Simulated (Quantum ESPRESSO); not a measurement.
**A series of single points on SrBi$_{3}$**

System: SrBi$_{3}$ (Pm-3m, 4 atoms in the cell).
Method: Kohn-Sham DFT of a periodic cell, PBE with D2, PseudoDojo 0.4.1 SR PBE standard, no spin polarisation (Quantum ESPRESSO 7.5).

The 7 runs differ only in the geometry, by an even scaling of the cell at fixed fractional positions. The structure derives from a Materials Project entry.

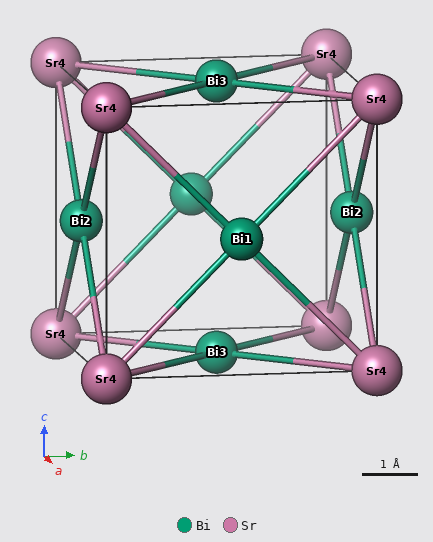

Figure 1. The structure of run 4 (ball-and-stick view of the cell of the calculation, seen slightly off an axis; atoms are numbered from 1 in the order of the input).

**Input of run 4**
```
&CONTROL
  calculation = 'scf'
  prefix = 'pwscf'
  outdir = './tmp'
  pseudo_dir = './pseudo'
  tprnfor = .true.
  tstress = .true.
  disk_io = 'nowf'
/
&SYSTEM
  ibrav = 0
  nat = 4
  ntyp = 2
  ecutwfc = 68
  nbnd = 37
  occupations = 'smearing'
  smearing = 'fd'
  degauss = 0.00367493
  vdw_corr = 'grimme-d2'
/
&ELECTRONS
  conv_thr = 8d-10
  electron_maxstep = 120
  mixing_beta = 0.5
/
ATOMIC_SPECIES
Bi   208.9804 Bi.upf
Sr    87.6200 Sr.upf
CELL_PARAMETERS angstrom
   5.0522190700    0.0000000000    0.0000000000
   0.0000000000    5.0522190700    0.0000000000
   0.0000000000    0.0000000000    5.0522190700
ATOMIC_POSITIONS crystal
Bi     0.0000000000    0.5000000000    0.5000000000
Bi     0.5000000000    0.0000000000    0.5000000000
Bi     0.5000000000    0.5000000000    0.0000000000
Sr     0.0000000000    0.0000000000    0.0000000000
K_POINTS automatic
5 5 5 0 0 0
```

Command:
```bash
OMP_NUM_THREADS=1 pw.x -in pw.in > pw.out
```

Run 2 differs from it as follows:
```diff
-   5.0522190700    0.0000000000    0.0000000000
-   0.0000000000    5.0522190700    0.0000000000
-   0.0000000000    0.0000000000    5.0522190700
+   4.9839374690    0.0000000000    0.0000000000
+   0.0000000000    4.9839374690    0.0000000000
+   0.0000000000    0.0000000000    4.9839374690
```

**Results, with one run withheld**

```csv
run,volume per atom (Å³),"free energy per atom, from the lowest run given (meV)",pressure (GPa)
1,30.305,43.40,4.99
2,30.950,?,?
3,31.595,12.91,2.61
4,32.239,4.53,1.53
5,32.884,0.33,0.53
6,33.529,0.00,−0.40
7,34.174,3.30,−1.26
```

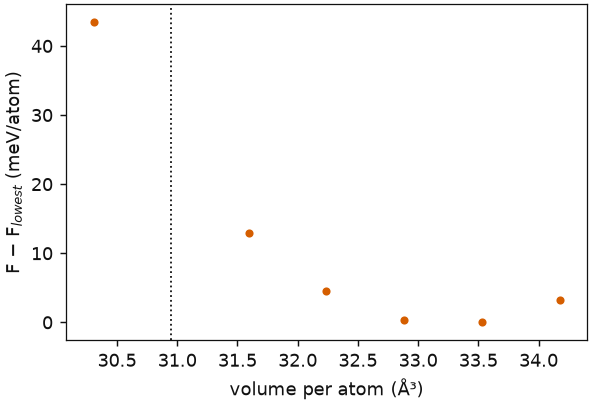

Figure 2. Free energy per atom of the runs given; the dotted line marks run 2.

Estimate the energy of run 2 from the others.

A cubic polynomial in V^(−2/3) (the Birch–Murnaghan form), fitted to the 6 runs given, misses them by at most 0.01 meV per atom. With x = V^(−2/3) − 0.09837 Å⁻², it reads F = 3.0105 + 3940.1 x + 1.1513e+06 x² − 8.4336e+06 x³ (meV per atom). At run 2 it gives 25.76 meV per atom, and the run itself gives 25.75. The slope of the fit gives a pressure −dF/dV of 3.77 GPa there, and the run prints 3.76 GPa. The fit has its minimum at 33.260 Å³ per atom, where V d²F/dV² gives 47.8 GPa: the bulk modulus at this level, since symmetry fixes the shape and the positions.

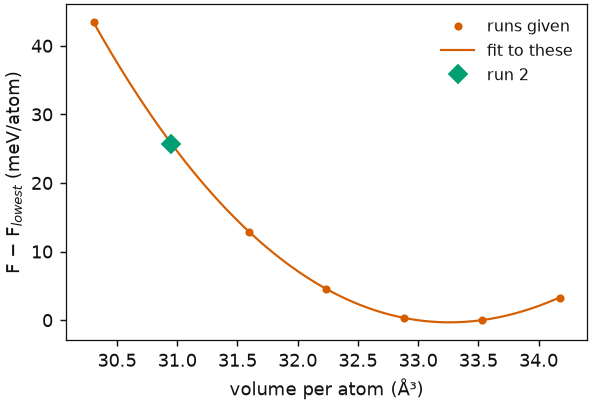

Figure 3. The fit and the withheld run.

**Some lines of the output (run 2)**
```
[...]
     unit-cell volume          =     835.4383 (a.u.)^3
     number of k points=    10  Fermi-Dirac smearing, width (Ry)=  0.0037
     total energy              =    -561.09389911 Ry
     total energy              =    -561.09857039 Ry
     total energy              =    -561.09889232 Ry
     total energy              =    -561.09891861 Ry
     total energy              =    -561.09892097 Ry
     total energy              =    -561.09892114 Ry
     the Fermi energy is    11.4099 ev
!    total energy              =    -561.09892114 Ry
     The total energy is F=E-TS. E is the sum of the following terms:
     Computing stress (Cartesian axis) and pressure
          total   stress  (Ry/bohr**3)                   (kbar)     P=       37.57
```

Notes: Spin–orbit coupling is left out, which matters for Bi.

Time and hardware: 7 timed runs behind this (PBE+D2 single point; inputs of 4 atoms) needed 33 to 44 s of wall time each (median 43 s), on one thread of Arm Neoverse V2. The hosts were shared, so the times are rough.
